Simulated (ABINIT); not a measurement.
# ZrB2 (P6/mmm) in ABINIT: reference runs

How does ZrB2 come out in PBE? The cell is run as given and disturbed.

Everything below comes from runs of ABINIT 10.8.3 (patched build). Logs are shortened: lines on timing, memory, paths and dates and some standing lists are left out, and cuts for length are marked. The log counts tension as positive stress, the text compression.

## 1. The structure

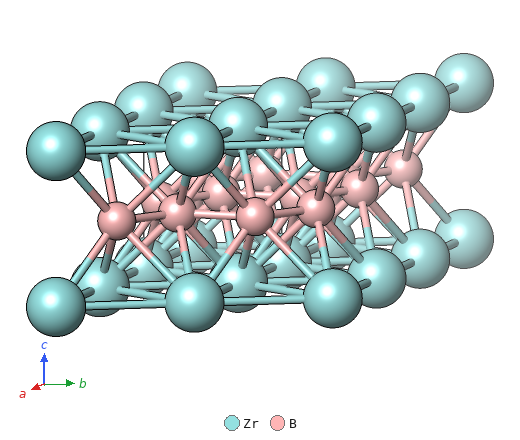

The structure, seen slightly off an axis (zirconium light teal, boron pink).

## 2. Single point, PBE

run.abi

```
# Pseudopotentials
pp_dirpath "./"
pseudos "Zr.GGA_PBE-JTH.xml, B.GGA_PBE-JTH.xml"

# Structure
acell 3*1.0
rprim
     5.9904318151     0.0000000000     0.0000000000
    -2.9952159075     5.1878661315     0.0000000000
     0.0000000000     0.0000000000     6.6764023983
ntypat 2
znucl 40 5
natom 3
typat 1 2 2
xred
     0.0000000000     0.0000000000     0.0000000000
     0.6666666667     0.3333333333     0.5000000000
     0.3333333333     0.6666666667     0.5000000000

# Plane-wave basis
ecut 17.0
pawecutdg 34.0

# k points
kptopt 1
ngkpt 10 10 8
nshiftk 1
shiftk 0.0 0.0 0.0

# Exchange and correlation
ixc 11

# Bands and occupations
nband 13
occopt 3
tsmear 0.05 eV

# SCF cycle
nstep 100
tolvrs 1.0e-9

# Output
iomode 3
prtwf 0
prtden 0
prteig 0
prtebands 0
enunit 2
```

Potentials or basis: JTH PAW PBE v2.0.

Run with:

```console
abinit run.abi > log 2>&1
```

run.abo:

```text
.Version 10.8.3 of ABINIT
 Symmetries : space group P6/m m m (#191); Bravais hP (primitive hexag.)
================================================================================
 Values of the parameters that define the memory need of the present run
     intxc =       0    ionmov =       0      iscf =      17    lmnmax =      18
     lnmax =       6     mgfft =      27  mpssoang =       3    mqgrid =    3001
     natom =       3  nloc_mem =       2    nspden =       1   nspinor =       1
    nsppol =       1      nsym =      24    n1xccc =       1    ntypat =       2
    occopt =       3   xclevel =       2
       mpw =         720          nfft =       15552          nkpt =          70
 PAW method is used; the additional fine FFT grid is defined by:
   mgfftf=        36    nfftf =     36864
================================================================================
================================================================================

--------------------------------------------------------------------------------
------------- Echo of variables that govern the present computation ------------
--------------------------------------------------------------------------------
 -outvars: echo values of preprocessed input variables --------
            acell      1.0000000000E+00  1.0000000000E+00  1.0000000000E+00 Bohr
              amu      9.12240000E+01  1.08110000E+01
             ecut      1.70000000E+01 Hartree
           enunit           2
                       outvar_i_n : Printing only first  50 k-points.
              ixc          11
                       outvar_i_n : Printing only first  50 k-points.
         kptrlatt       10    0    0      0   10    0      0    0    8
          kptrlen      5.34112192E+01
            natom           3
            nband          13
            ngfft          24      24      27
          ngfftdg          32      32      36
             nkpt          70
            nstep         100
             nsym          24
           ntypat           2
                       prtocc : prtvol=0, do not print more k-points.
           occopt           3
        pawecutdg      3.40000000E+01 Hartree
         pawxcdev           0
           prtden           0
        prtebands           0
           prteig           0
            prtwf           0
            rprim      5.9904318151E+00  0.0000000000E+00  0.0000000000E+00
                      -2.9952159075E+00  5.1878661315E+00  0.0000000000E+00
                       0.0000000000E+00  0.0000000000E+00  6.6764023983E+00
          spgroup         191
           tolvrs      1.00000000E-09
           tsmear      1.83746611E-03 Hartree
            typat      1  2  2
           useylm           1
                       outvars : Printing only first  50 k-points.
           xangst      0.0000000000E+00  0.0000000000E+00  0.0000000000E+00
                       1.5849999989E+00  9.1510017605E-01  1.7664999988E+00
                       1.7639262050E-11  1.8302003521E+00  1.7664999988E+00
            xcart      0.0000000000E+00  0.0000000000E+00  0.0000000000E+00
                       2.9952159076E+00  1.7292887105E+00  3.3382011991E+00
[... 155 lines left out ...]
 length scales=  1.000000000000  1.000000000000  1.000000000000 bohr
              =  0.529177210544  0.529177210544  0.529177210544 angstroms
 Fermi (or HOMO) energy (hartree) =   0.45723   Average Vxc (hartree)=  -0.45812
 Eigenvalues (hartree) for nkpt=  70  k points:
 kpt#   1, nband= 13, wtk=  0.00125, kpt=  0.0000  0.0000  0.0000 (reduced coord)
  -1.32749   -0.52558   -0.50549   -0.50549   -0.00756    0.36379    0.36379    0.36547
   0.37395    0.58531    0.58531    0.61381    0.61381
      occupation numbers for kpt#   1
   2.00000    2.00000    2.00000    2.00000    2.00000    2.00000    2.00000    2.00000
   2.00000    0.00000    0.00000    0.00000    0.00000
 prteigrs : prtvol=0 or 1, do not print more k-points.

 Fermi (or HOMO) energy (eV) =  12.44188   Average Vxc (eV)= -12.46599
 Eigenvalues (   eV  ) for nkpt=  70  k points:
 kpt#   1, nband= 13, wtk=  0.00125, kpt=  0.0000  0.0000  0.0000 (reduced coord)
 -36.12296  -14.30167  -13.75516  -13.75516   -0.20585    9.89932    9.89932    9.94498
  10.17565   15.92708   15.92708   16.70262   16.70263
 prteigrs : prtvol=0 or 1, do not print more k-points.

--- !EnergyTerms
iteration_state     : {dtset: 1, }
comment             : Components of total free energy in Hartree
kinetic             :  1.57263863103843E+01
hartree             :  6.87317557813784E+00
xc                  : -9.12343049265671E+00
Ewald energy        : -4.82953939843554E+01
psp_core            :  2.08117476388502E+00
local_psp           : -3.20673987940610E+01
PAW spherical_terms :  1.14597948096434E+01
internal            : -5.33456918090225E+01
'-kT*entropy'       : -1.04218293375675E-04
total_energy        : -5.33457960273158E+01
total_energy_eV     : -1.45161306029861E+03
...

--- !EnergyTermsDC
iteration_state     : {dtset: 1, }
comment             : '"Double-counting" decomposition of free energy'
band_energy         : -3.09472376943382E+00
Ewald energy        : -4.82953939843554E+01
psp_core            :  2.08117476388502E+00
xc_dc               : -5.36824566507084E+00
PAW spherical_terms :  1.33149513597480E+00
internal            : -5.33456935190002E+01
'-kT*entropy'       : -1.04218293375675E-04
total_energy_dc     : -5.33457977372936E+01
total_energy_dc_eV  : -1.45161310682948E+03
...

--- !EnergyTermsWithPAWCore
iteration_state     : {dtset: 1, }
comment             : 'Components of total free energy, including PAW core contributions'
Total energy        : -3.64860988588197E+03
Total energy DC     : -3.64860988759194E+03
Total energy (eV)   : -9.92837328656388E+04
Total energy DC (eV): -9.92837329121697E+04
...

 Cartesian components of stress tensor (hartree/bohr^3)
  sigma(1 1)= -8.50685595E-06  sigma(3 2)=  0.00000000E+00
  sigma(2 2)= -8.50685590E-06  sigma(3 1)=  0.00000000E+00
  sigma(3 3)= -4.56611327E-05  sigma(2 1)= -9.65896267E-14

-Cartesian components of stress tensor (GPa)         [Pressure=  6.1465E-01 GPa]
- sigma(1 1)= -2.50280343E-01  sigma(3 2)=  0.00000000E+00
- sigma(2 2)= -2.50280341E-01  sigma(3 1)=  0.00000000E+00
- sigma(3 3)= -1.34339690E+00  sigma(2 1)= -2.84176493E-09

== END DATASET(S) ==============================================================
================================================================================

 -outvars: echo values of variables after computation  --------
            acell      1.0000000000E+00  1.0000000000E+00  1.0000000000E+00 Bohr
           etotal     -5.3345797737E+01
            fcart     -4.6821979795E-31 -4.5955560486E-30 -0.0000000000E+00
                      -8.8961761611E-30  1.1624053535E-29 -0.0000000000E+00
                       9.3643959591E-30 -7.0284974862E-30 -0.0000000000E+00
            rprim      5.9904318151E+00  0.0000000000E+00  0.0000000000E+00
                      -2.9952159075E+00  5.1878661315E+00  0.0000000000E+00
                       0.0000000000E+00  0.0000000000E+00  6.6764023983E+00
           strten     -8.5068559548E-06 -8.5068558963E-06 -4.5661132711E-05
                       0.0000000000E+00  0.0000000000E+00 -9.6589626652E-14
           xangst      0.0000000000E+00  0.0000000000E+00  0.0000000000E+00
                       1.5849999989E+00  9.1510017605E-01  1.7664999988E+00
                       1.7639262050E-11  1.8302003521E+00  1.7664999988E+00
             xred      0.0000000000E+00  0.0000000000E+00  0.0000000000E+00
                       6.6666666667E-01  3.3333333333E-01  5.0000000000E-01
                       3.3333333333E-01  6.6666666667E-01  5.0000000000E-01
 Calculation completed.
```

Wall time 15 s (1 thread of Arm Neoverse V2, shared host); peak memory 0.11 GiB.

What came out:

| Quantity | Value |
| --- | --- |
| Free energy | -1451.6131 eV |
| Pressure | 0.6 GPa |
| Band gap on the k mesh | none (metal or under the smearing width) |
| Valence electrons inside the program's atomic spheres | Zr 9.12; B 1.82 |

## 3. Single point, PBE (atoms moved at random, drawn with an rms of 0.05 Å)

run.abi

```
# Pseudopotentials
pp_dirpath "./"
pseudos "Zr.GGA_PBE-JTH.xml, B.GGA_PBE-JTH.xml"

# Structure
acell 3*1.0 Angstrom
rprim
     3.1700000000     0.0000000000     0.0000000000
    -1.5850000000     2.7453005300     0.0000000000
     0.0000000000     0.0000000000     3.5330000000
ntypat 2
znucl 40 5
natom 3
typat 1 2 2
xred
     0.0005520000     0.0210970000    -0.0087420000
     0.6546680000     0.3300410000     0.4957830000
     0.3421360000     0.6650570000     0.5141110000
chkprim 0
chksymtnons 0
tolsym 1.0e-6

# Plane-wave basis
ecut 17.0
pawecutdg 34.0

# k points
kptopt 1
ngkpt 10 10 8
nshiftk 1
shiftk 0.0 0.0 0.0

# Exchange and correlation
ixc 11

# Bands and occupations
nband 13
occopt 3
tsmear 0.05 eV

# SCF cycle
nstep 100
tolvrs 1.0e-9

# Output
iomode 3
prtwf 0
prtden 0
prteig 0
prtebands 0
```

Potentials or basis: JTH PAW PBE v2.0.

Run with:

```console
abinit run.abi > log 2>&1
```

run.abo:

```text
.Version 10.8.3 of ABINIT
 Symmetries : space group P1 (#  1); Bravais aP (primitive triclinic)
================================================================================
 Values of the parameters that define the memory need of the present run
     intxc =       0    ionmov =       0      iscf =      17    lmnmax =      18
     lnmax =       6     mgfft =      27  mpssoang =       3    mqgrid =    3001
     natom =       3  nloc_mem =       2    nspden =       1   nspinor =       1
    nsppol =       1      nsym =       1    n1xccc =       1    ntypat =       2
    occopt =       3   xclevel =       2
       mpw =         720          nfft =       15552          nkpt =         404
 PAW method is used; the additional fine FFT grid is defined by:
   mgfftf=        36    nfftf =     36864
================================================================================
================================================================================

--------------------------------------------------------------------------------
------------- Echo of variables that govern the present computation ------------
--------------------------------------------------------------------------------
 -outvars: echo values of preprocessed input variables --------
            acell      1.8897261259E+00  1.8897261259E+00  1.8897261259E+00 Bohr
              amu      9.12240000E+01  1.08110000E+01
          chkprim           0
      chksymtnons           0
             ecut      1.70000000E+01 Hartree
                       outvar_i_n : Printing only first  50 k-points.
              ixc          11
                       outvar_i_n : Printing only first  50 k-points.
         kptrlatt       10    0    0      0   10    0      0    0    8
          kptrlen      5.34112192E+01
            natom           3
            nband          13
            ngfft          24      24      27
          ngfftdg          32      32      36
             nkpt         404
            nstep         100
             nsym           1
           ntypat           2
                       prtocc : prtvol=0, do not print more k-points.
           occopt           3
        pawecutdg      3.40000000E+01 Hartree
         pawxcdev           0
           prtden           0
        prtebands           0
           prteig           0
            prtwf           0
            rprim      3.1700000000E+00  0.0000000000E+00  0.0000000000E+00
                      -1.5850000000E+00  2.7453005300E+00  0.0000000000E+00
                       0.0000000000E+00  0.0000000000E+00  3.5330000000E+00
          spgroup           1
           tolsym      1.00000000E-06
           tolvrs      1.00000000E-09
           tsmear      1.83746611E-03 Hartree
            typat      1  2  2
           useylm           1
                       outvars : Printing only first  50 k-points.
           xangst     -3.1688905000E-02  5.7917605281E-02 -3.0885486000E-02
                       1.5521825750E+00  9.0606173222E-01  1.7516013390E+00
                       3.0455775000E-02  1.8257813346E+00  1.8163541630E+00
            xcart     -5.9883351680E-02  1.0944841185E-01 -5.8365109806E-02
                       2.9331999642E+00  1.7122085271E+00  3.3100468125E+00
                       5.7553073702E-02  3.4502266882E+00  3.4324119157E+00
             xred      5.5200000000E-04  2.1097000000E-02 -8.7420000000E-03
                       6.5466800000E-01  3.3004100000E-01  4.9578300000E-01
                       3.4213600000E-01  6.6505700000E-01  5.1411100000E-01
            znucl       40.00000    5.00000

================================================================================

 chkinp: Checking input parameters for consistency.

================================================================================
== DATASET  1 ==================================================================

--- !DatasetInfo
[... 109 lines left out ...]
    3        1.70617          1.82922087

================================================================================

 ----iterations are completed or convergence reached----

 Mean square residual over all n,k,spin=   16.465E-07; max=  10.079E-04
 reduced coordinates (array xred) for    3 atoms
       0.000552000000      0.021097000000     -0.008742000000
       0.654668000000      0.330041000000      0.495783000000
       0.342136000000      0.665057000000      0.514111000000
 rms dE/dt=  7.8296E-02; max dE/dt=  1.0628E-01; dE/dt below (all hartree)
    1      -0.043782014095      0.106280485386     -0.089927578627
    2      -0.062413701906     -0.008857223373     -0.005443903671
    3       0.106201668656     -0.097435509092      0.095376568339

 cartesian coordinates (angstrom) at end:
    1     -0.03168890500000     0.05791760528141    -0.03088548600000
    2      1.55218257500000     0.90606173222173     1.75160133900000
    3      0.03045577500000     1.82578133458021     1.81635416300000

 cartesian forces (hartree/bohr) at end:
    1      0.00730898867317    -0.01626729880699     0.01346972044949
    2      0.01041922986667     0.00772205431535     0.00081564871152
    3     -0.01772821853984     0.00854524449164    -0.01428536916101
 frms,max,avg= 1.1830836E-02 1.7728219E-02  -3.312E-07  5.957E-07 -2.539E-07 h/b

 cartesian forces (eV/Angstrom) at end:
    1      0.37584330899057    -0.83649813747784     0.69264087431066
    2      0.53577834161835     0.39708399832914     0.04194234310930
    3     -0.91162165060892     0.43941413914871    -0.73458321741995
 frms,max,avg= 6.0836606E-01 9.1162165E-01  -1.703E-05  3.063E-05 -1.306E-05 e/A
 length scales=  1.889726125908  1.889726125908  1.889726125908 bohr
              =  1.000000000000  1.000000000000  1.000000000000 angstroms
 Fermi (or HOMO) energy (hartree) =   0.45758   Average Vxc (hartree)=  -0.45799
 Eigenvalues (hartree) for nkpt= 404  k points:
 kpt#   1, nband= 13, wtk=  0.00125, kpt=  0.0000  0.0000  0.0000 (reduced coord)
  -1.32734   -0.52566   -0.50583   -0.50496   -0.00749    0.35458    0.35864    0.37261
   0.38052    0.58062    0.58587    0.59885    0.62438
      occupation numbers for kpt#   1
   2.00000    2.00000    2.00000    2.00000    2.00000    2.00000    2.00000    2.00000
   2.00000    0.00000    0.00000    0.00000    0.00000
 prteigrs : prtvol=0 or 1, do not print more k-points.

--- !EnergyTerms
iteration_state     : {dtset: 1, }
comment             : Components of total free energy in Hartree
kinetic             :  1.57349135746950E+01
hartree             :  6.89540892248458E+00
xc                  : -9.12552038991822E+00
Ewald energy        : -4.82700836098171E+01
psp_core            :  2.08117475966509E+00
local_psp           : -3.21219296428354E+01
PAW spherical_terms :  1.14634799227686E+01
internal            : -5.33425564629574E+01
'-kT*entropy'       : -1.06700328701548E-04
total_energy        : -5.33426631632861E+01
total_energy_eV     : -1.45152781072544E+03
...

--- !EnergyTermsDC
iteration_state     : {dtset: 1, }
comment             : '"Double-counting" decomposition of free energy'
band_energy         : -3.09566351384796E+00
Ewald energy        : -4.82700836098171E+01
psp_core            :  2.08117475966509E+00
xc_dc               : -5.38987208793345E+00
PAW spherical_terms :  1.33189087266510E+00
internal            : -5.33425535792683E+01
'-kT*entropy'       : -1.06700328701548E-04
total_energy_dc     : -5.33426602795970E+01
total_energy_dc_eV  : -1.45152773225626E+03
...

--- !EnergyTermsWithPAWCore
iteration_state     : {dtset: 1, }
comment             : 'Components of total free energy, including PAW core contributions'
Total energy        : -3.64860675301794E+03
Total energy DC     : -3.64860675013425E+03
Total energy (eV)   : -9.92836476160657E+04
Total energy DC (eV): -9.92836475375965E+04
...

 Cartesian components of stress tensor (hartree/bohr^3)
  sigma(1 1)= -4.94321593E-05  sigma(3 2)=  2.40906532E-05
  sigma(2 2)= -4.02259485E-05  sigma(3 1)= -1.49169673E-05
  sigma(3 3)= -7.56685924E-05  sigma(2 1)= -1.92912090E-05

-Cartesian components of stress tensor (GPa)         [Pressure=  1.6214E+00 GPa]
- sigma(1 1)= -1.45434434E+00  sigma(3 2)=  7.08771489E-01
- sigma(2 2)= -1.18348827E+00  sigma(3 1)= -4.38872329E-01
- sigma(3 3)= -2.22624685E+00  sigma(2 1)= -5.67566964E-01

== END DATASET(S) ==============================================================
================================================================================

 -outvars: echo values of variables after computation  --------
            acell      1.8897261259E+00  1.8897261259E+00  1.8897261259E+00 Bohr
           etotal     -5.3342660280E+01
            fcart      7.3089886732E-03 -1.6267298807E-02  1.3469720449E-02
                       1.0419229867E-02  7.7220543154E-03  8.1564871152E-04
                      -1.7728218540E-02  8.5452444916E-03 -1.4285369161E-02
            rprim      3.1700000000E+00  0.0000000000E+00  0.0000000000E+00
                      -1.5850000000E+00  2.7453005300E+00  0.0000000000E+00
                       0.0000000000E+00  0.0000000000E+00  3.5330000000E+00
           strten     -4.9432159254E-05 -4.0225948540E-05 -7.5668592406E-05
                       2.4090653239E-05 -1.4916967259E-05 -1.9291209006E-05
           xangst     -3.1688905000E-02  5.7917605281E-02 -3.0885486000E-02
                       1.5521825750E+00  9.0606173222E-01  1.7516013390E+00
                       3.0455775000E-02  1.8257813346E+00  1.8163541630E+00
             xred      5.5200000000E-04  2.1097000000E-02 -8.7420000000E-03
                       6.5466800000E-01  3.3004100000E-01  4.9578300000E-01
                       3.4213600000E-01  6.6505700000E-01  5.1411100000E-01
 Calculation completed.
```

It took 74 s on 1 thread of Arm Neoverse V2, shared host; peak memory 0.22 GiB.

Results:

```yaml
Free_energy: -1451.5277 eV
Pressure: 1.6 GPa
Largest_force: 1.251 eV/Å
Band_gap_on_the_k_mesh: none (metal or under the smearing width)
```

Forces in eV/Å, atoms in the order of the input:
```
Zr   0.376 -0.836  0.693
B    0.536  0.397  0.042
B   -0.912  0.439 -0.735
```

Stress tensor (GPa, compression positive):
```
 1.45  0.57  0.44
 0.57  1.18 -0.71
 0.44 -0.71  2.23
```

Levels at points of the mesh, in eV from the Fermi level:
```
           k point  band 6  band 7  band 8  band 9  band 10  band 11  band 12  band 13
(0.00, 0.00, 0.00)   -2.80   -2.69   -2.31   -2.10     3.35     3.49     3.84     4.54
(0.50, 0.00, 0.00)   -8.53   -3.98   -3.32   -2.42     2.08     2.94     5.01     5.13
(0.00, 0.50, 0.00)   -8.43   -3.82   -3.02   -2.54     2.16     2.50     4.98     5.07
(0.50, 0.50, 0.00)   -8.35   -3.70   -2.98   -2.45     1.91     2.48     4.97     5.01
(0.00, 0.00, 0.50)   -6.89   -1.34   -0.62    0.22     0.66     0.87     0.95     1.91
(0.50, 0.00, 0.50)   -6.71   -4.58   -3.93   -2.07     3.78     3.98     5.36     6.55
(0.00, 0.50, 0.50)   -6.93   -4.51   -4.07   -1.92     3.77     4.12     5.36     6.24
(0.50, 0.50, 0.50)   -7.12   -4.47   -4.17   -1.80     3.73     4.20     5.36     6.25
```

Caveat: the atomic spheres overlap.
